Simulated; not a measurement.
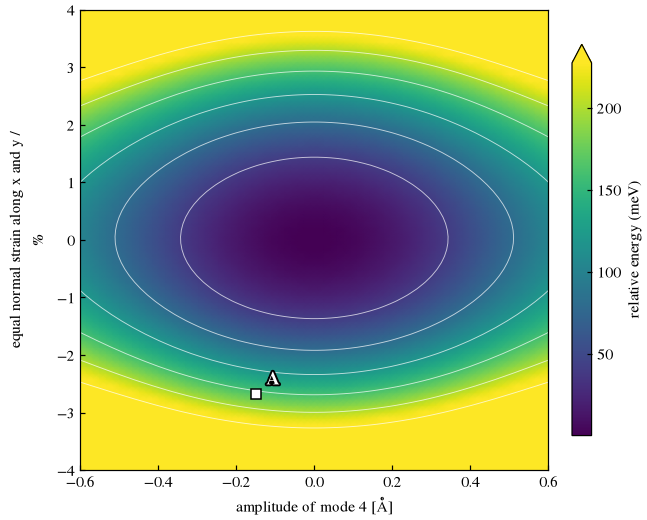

Ga2SeS (P-3m1, No. 164; 8 atoms in the cell). The energy is mapped over a normal mode and a strain (zone-centre modes of the 8-atom cell of this scan) (x along [1 0 0], y along [1 2 0], z along [0 0 1] of the conventional cell). Coordinates scanned: (1) amplitude of mode 4 (20 cm⁻¹), largest displacement in the unstrained cell; (2) equal normal strain along x and y. Nothing is relaxed (the pattern is fixed in fractional coordinates). The grid has 9 × 7 points; 35 points were computed and 28 follow by symmetry. Points are written as (first, second). Energies are in meV per cell, from the lowest grid point. Theory: DFT LDA, scalar-relativistic, plane waves, PAW. Settings: cutoff 420 eV, k-mesh 9×9×2 in the order of the run's cell vectors, gaussian smearing 0.05 eV, no spin polarisation.

The picture shows a smooth colour map with a few white contour lines, one colour for all values above the top of the scale, the point A. Between grid points the surface is interpolated.

Q: Is A at rest? If not, where is it pushed?

A: A, at (−0.15 Å, −2.67 %), is not a stationary point. The computed force is 112 meV for each Å towards larger values of the first coordinate and 123 meV for each 1 % towards larger values of the second coordinate.

Timing: the run behind this (8 atoms in its input) took 7.6 min of wall time on 2 threads of Intel Xeon 6975P-C (Granite Rapids). Command: `dft run input.yaml --threads 2 --pin off --max-ram 4096MiB --backend cpu --events-out ev --progress --plain --runs-dir out`. The host was shared, so the time is rough. The program was a development build.
